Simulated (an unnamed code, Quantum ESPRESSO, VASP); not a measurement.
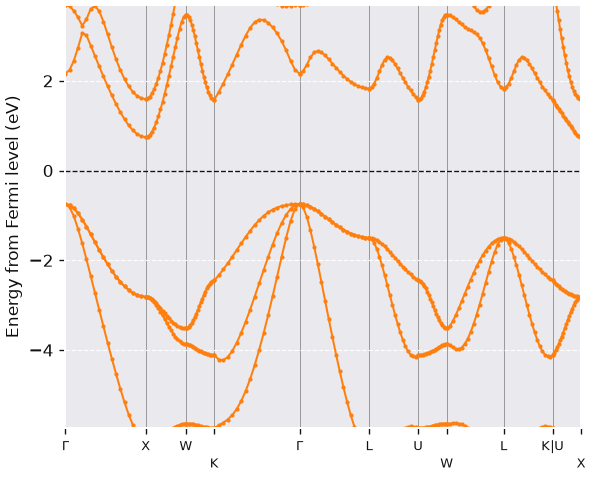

Band structure. Energies are counted from the Fermi level, put mid-gap where there is a gap.

**Which of these calculations gave it?**
A. AlB2-type NbB2, space group P6/mmm (No. 191), 3 atoms in the cell (a = 3.086 Å, c = 3.306 Å (hexagonal axes)); PBE
B. zincblende AlP, space group F-43m (No. 216), 2 atoms in the primitive cell (cubic a = 5.506 Å); LDA
C. fluorite-type ZrH2, space group Fm-3m, 3 atoms in the primitive cell (cubic a = 4.818 Å); LDA+U

B. The material is gapped. The gap along this path is 1.49 eV and indirect, from the valence-band top at Γ to the conduction-band bottom at X; the smallest direct gap is 2.91 eV, at Γ. Three bands meet at the valence-band top at Γ: it is triply degenerate (spin aside). The top valence band spans 2.8 eV and the lowest conduction band 2.7 eV. A face-centred cubic lattice: the path Γ–X–W–K–Γ–L–U–W–L–K|U–X runs through the special points of its Brillouin zone.

Method: LDA, VASP PAW LDA potentials, release 64 (Al, P), no spin polarisation, no spin-orbit coupling, 10×10×10 k mesh, 450 eV cutoff, Gaussian smearing of 0.02 eV (VASP 6.6.1).

LDA, GGA and most meta-GGA functionals understate gaps. The cell was derived from a database entry in an earlier step, so it needn't be the measured one.

Time and hardware:

- VASP: 12 s of wall time on 2 cores (one MPI rank each) of an Intel Xeon Platinum 8488C (Sapphire Rapids), started by `mpirun -np 2 vasp_std > vasp.out`.

The time is that of one run on a shared host, so it is rough. VASP's time is the sum of 2 launches, one after the other.
